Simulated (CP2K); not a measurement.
## Be: 6 runs along one coordinate

System: Be (Im-3m, 1 atom in the cell).
Method: Kohn-Sham DFT of a periodic cell, PBE, GTH-PBE with UZH-TZVP basis, no spin polarisation (CP2K 2026.2).

The 6 runs differ only in the geometry, by an even scaling of the cell at fixed fractional positions. The structure derives from a Materials Project entry.

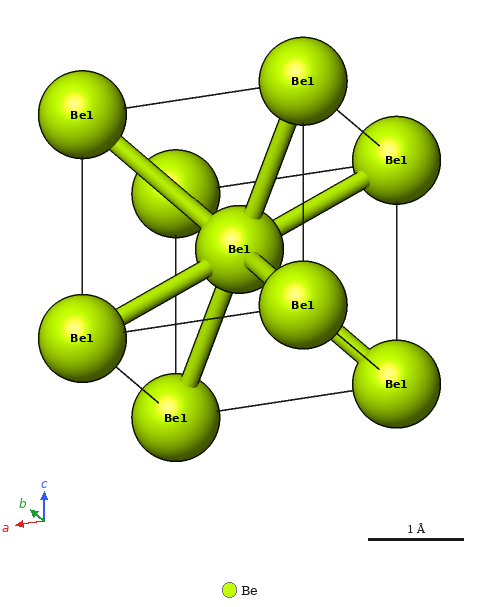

Figure 1. The structure of run 4 (ball-and-stick view of the cell 2 times as large as that of the calculation, set on its symmetry axes, seen at an oblique angle; atoms are numbered from 1 in the order of the input).

**Input of run 4**
```
&GLOBAL
  PROJECT be_eos
  RUN_TYPE ENERGY_FORCE
  PRINT_LEVEL LOW
&END GLOBAL
&FORCE_EVAL
  METHOD QS
  STRESS_TENSOR ANALYTICAL
  &DFT
    BASIS_SET_FILE_NAME BASIS_MOLOPT_UZH
    POTENTIAL_FILE_NAME POTENTIAL_UZH
    WFN_RESTART_FILE_NAME previous-RESTART.kp
    &MGRID
      CUTOFF 850
      REL_CUTOFF 60
      NGRIDS 5
    &END MGRID
    &QS
      METHOD GPW
      EPS_DEFAULT 1.0E-10
    &END QS
    &KPOINTS
      SCHEME MONKHORST-PACK 15 15 15
      GAMMA_CENTERED T
      SYMMETRY T
      SYMMETRY_BACKEND SPGLIB
    &END KPOINTS
    &SCF
      SCF_GUESS RESTART
      EPS_SCF 1.0E-6
      MAX_SCF 100
      ADDED_MOS 5
      CHOLESKY OFF
      EPS_EIGVAL 1.0E-7
      &DIAGONALIZATION ON
        ALGORITHM STANDARD
      &END DIAGONALIZATION
      &MIXING ON
        METHOD BROYDEN_MIXING
        ALPHA 0.4
        BETA 1.5
        NBUFFER 8
      &END MIXING
      &SMEAR ON
        METHOD FERMI_DIRAC
        ELECTRONIC_TEMPERATURE [K] 580.226
      &END SMEAR
    &END SCF
    &XC
      &XC_FUNCTIONAL PBE
      &END XC_FUNCTIONAL
    &END XC
    &PRINT
      &KPOINTS ON
      &END KPOINTS
      &MULLIKEN ON
        &EACH
          QS_SCF 0
          GEO_OPT 0
          CELL_OPT 0
          MD 0
        &END EACH
        ADD_LAST NUMERIC
      &END MULLIKEN
      &MO ON
        ENERGIES T
        OCCUPATION_NUMBERS T
        &EACH
          QS_SCF 0
          GEO_OPT 0
          CELL_OPT 0
          MD 0
        &END EACH
        ADD_LAST NUMERIC
      &END MO
    &END PRINT
  &END DFT
  &SUBSYS
    &CELL
      A 2.1848435425 0.0000000000 0.0000000000
      B -0.7282811809 2.0598902464 0.0000000000
      C -0.7282811809 -1.0299451231 1.7839172823
      PERIODIC XYZ
    &END CELL
    &COORD
      Be  0.0000000000 0.0000000000 0.0000000000
    &END COORD
    &KIND Be
      BASIS_SET TZVP-MOLOPT-PBE-GTH-q4
      POTENTIAL GTH-PBE-q4
    &END KIND
    &PRINT
      &ATOMIC_COORDINATES ON
      &END ATOMIC_COORDINATES
      &CELL ON
      &END CELL
    &END PRINT
  &END SUBSYS
  &PRINT
    &FORCES ON
    &END FORCES
    &STRESS_TENSOR ON
    &END STRESS_TENSOR
  &END PRINT
&END FORCE_EVAL
```

Command:
```bash
OMP_NUM_THREADS=1 cp2k.psmp -i be_eos.inp -o be_eos.out
```

Lattice vectors (Å) and fractional positions of run 4:
```
   2.184844    0.000000    0.000000
  -0.728281    2.059890    0.000000
  -0.728281   -1.029945    1.783917
Be  0.000000  0.000000  0.000000
```

Run 2 differs from it as follows:
```diff
-      A 2.1848435425 0.0000000000 0.0000000000
-      B -0.7282811809 2.0598902464 0.0000000000
-      C -0.7282811809 -1.0299451231 1.7839172823
+      A 2.1411348955 0.0000000000 0.0000000000
+      B -0.7137116319 2.0186813388 0.0000000000
+      C -0.7137116319 -1.0093406693 1.7482293214
```

**Results, with one run withheld**

```csv
run,volume per atom (Å³),"free energy per atom, from the lowest run given (meV)",pressure (GPa)
1,7.399,10.90,8.53
2,7.556,?,?
3,7.714,0.16,2.59
4,8.029,0.00,−2.24
5,8.186,3.20,−4.23
6,8.343,8.24,−5.99
```

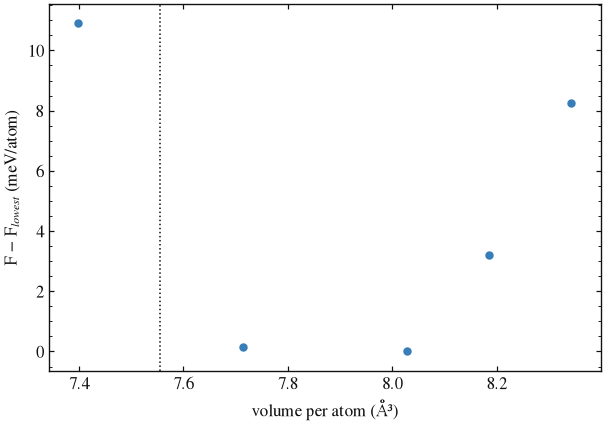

Figure 2. Free energy per atom of the runs given; the dotted line marks run 2.

What should run 2 give?

A cubic polynomial in V^(−2/3) (the Birch–Murnaghan form), fitted to the 5 runs given, misses them by at most 0.01 meV per atom. With x = V^(−2/3) − 0.25164 Å⁻², it reads F = −0.98557 − 212.19 x + 1.0292e+05 x² + 1.4507e+05 x³ (meV per atom). At run 2 it gives 4.07 meV per atom, and the run itself gives 4.07. The slope of the fit gives a pressure −dF/dV of 5.42 GPa there, and the run prints 5.42 GPa. The fit has its minimum at 7.874 Å³ per atom, where V d²F/dV² gives 119 GPa: the bulk modulus at this level, since symmetry fixes the shape and the positions.

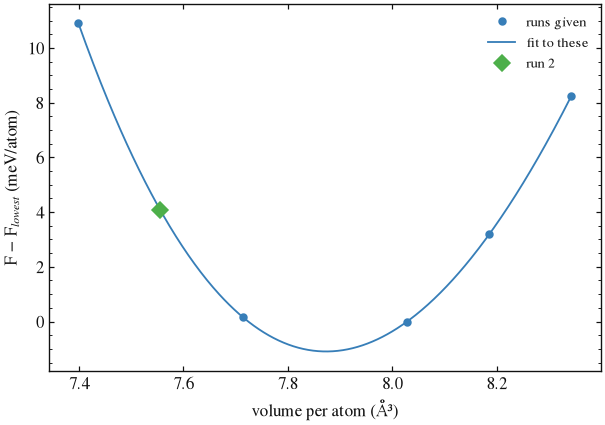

Figure 3. The fit and the withheld run.

**Some lines of the output (run 2)**
```
[...]
  Step     Update method      Time    Convergence         Total energy    Change
  Fermi energy:                                                 0.33731856412846
  Total energy:                                               -14.65614190145389
  Total energy (extrapolated to T->0):                        -14.65611959816791
 MO| E(Fermi):            0.337319 a.u.          9.178905 eV
 MO| Band gap:            0.153007 a.u.          4.163544 eV
 MO| Band gap:            0.186549 a.u.          5.076251 eV
 MO| Band gap:            0.209378 a.u.          5.697479 eV
 MO| Band gap:            0.221030 a.u.          6.014536 eV
 MO| Band gap:            0.145769 a.u.          3.966577 eV
 MO| Band gap:            0.185334 a.u.          5.043199 eV
 MO| Band gap:            0.214308 a.u.          5.831618 eV
 MO| Band gap:            0.232363 a.u.          6.322917 eV
 MO| Band gap:            0.238534 a.u.          6.490834 eV
```

Time and hardware: 6 timed runs behind this (PBE single point) took 20 to 26 s of wall time each (median 23 s), on one thread of Arm Neoverse V2. The hosts were shared with other jobs.
